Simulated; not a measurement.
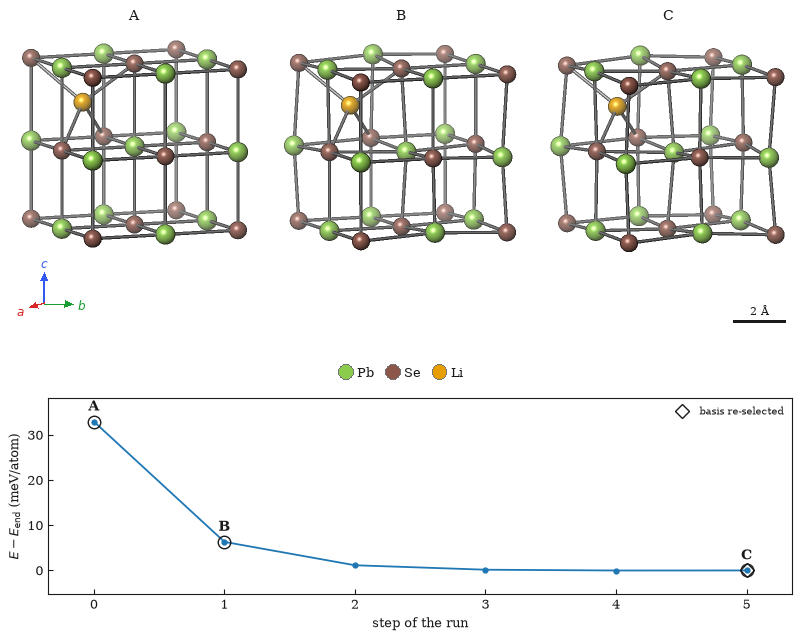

Frames of a relaxation of a crystal of LiPb8Se8 (set up in I-4m2), marked on the history of the run. The picture is a ball-and-stick view of the atoms within 5.8 Å of the atom that moves most (axes of the conventional cell (2 times the calculation's cell)), seen slightly off an axis. Lengths and directions refer to the drawn axes.

Case: 1 Li put on empty site 1 of 8 host cells, relaxed.

These are results of DFT PBE+D3(BJ), scalar-relativistic, plane waves, PAW, not measurements. (plane-wave cutoff 420 eV; k-point mesh 4 × 4 × 4; occupations gaussian; smearing width 0.1 eV; no spin polarisation; cell and atoms relaxed; force threshold 0.025 eV/Å; at most 70 steps)

Question: What happens along the run?

Answer: The largest moves relative to the cell, 0.22 Å, are those of Pb atoms. Largest moves by element: Pb 0.22 Å, Se 0.13 Å. Li stays in place. Cell: a = b 8.674 → 8.746 Å (+0.8 %), c 12.635 → 12.369 Å (−2.1 %). Volume −0.5 %. Some distances before and after: Li–Pb 2.710 → 2.920 Å, Pb–Se 3.250 → 3.078 Å, Li–Se 2.710 → 2.586 Å, Pb–Se 3.067 → 3.190 Å. Among the angles between lasting bonds that change: Se–Pb–Se 180.0° → 169.8°, Se–Pb–Se 90.0° → 97.2°, Se–Pb–Se 90.0° → 82.9°. The space group (tolerance 0.01 Å) goes from I-4m2 (No. 119) to F-43m (No. 216). The energy falls by 33.0 meV per atom in 4 accepted moves (5 points after the start). Largest force component: 0.62 eV/Å at the start, 0.0084 eV/Å at the end. The pressure goes from −0.01 to −0.03 GPa. At 1 point the geometry stayed and the basis and grid were re-selected for the new cell (energy shift of less than 0.05 meV per atom at most each time). Energy changes below include the shifts from bases selected anew. From step 0 to 1: Pb atoms move most (0.20 Å), volume −0.1 %, energy −26.6 meV per atom. From step 1 to 5: Se atoms move most (0.09 Å), volume −0.3 %, energy −6.3 meV per atom.

```json
{"step": "0", "E − E(0), meV/atom": "0.00", "largest force component, eV/Å": "0.6218", "pressure, GPa": "-0.01", "volume, Å³/atom": "27.962", "note": ""}
{"step": "1", "E − E(0), meV/atom": "-26.64", "largest force component, eV/Å": "0.1903", "pressure, GPa": "0.07", "volume, Å³/atom": "27.920", "note": ""}
{"step": "2", "E − E(0), meV/atom": "-31.82", "largest force component, eV/Å": "0.1246", "pressure, GPa": "0.01", "volume, Å³/atom": "27.872", "note": ""}
{"step": "3", "E − E(0), meV/atom": "-32.81", "largest force component, eV/Å": "0.0365", "pressure, GPa": "-0.04", "volume, Å³/atom": "27.824", "note": ""}
{"step": "4", "E − E(0), meV/atom": "-32.98", "largest force component, eV/Å": "0.0083", "pressure, GPa": "-0.03", "volume, Å³/atom": "27.828", "note": ""}
{"step": "5", "E − E(0), meV/atom": "-32.97", "largest force component, eV/Å": "0.0084", "pressure, GPa": "-0.03", "volume, Å³/atom": "27.828", "note": "same geometry, new basis"}
```

The PBE+D3(BJ) cell relaxation behind this (17 atoms in its input) took 6.5 min (wall time) on 2 threads of Arm Neoverse V1, with a peak memory of 1.5 GiB. The command was `dft run input.yaml --threads 2 --pin off --max-ram 5120MiB --backend cpu --events-out ev --progress --plain --runs-dir out`. The machine was shared, so the time is rough. The program was a development build.
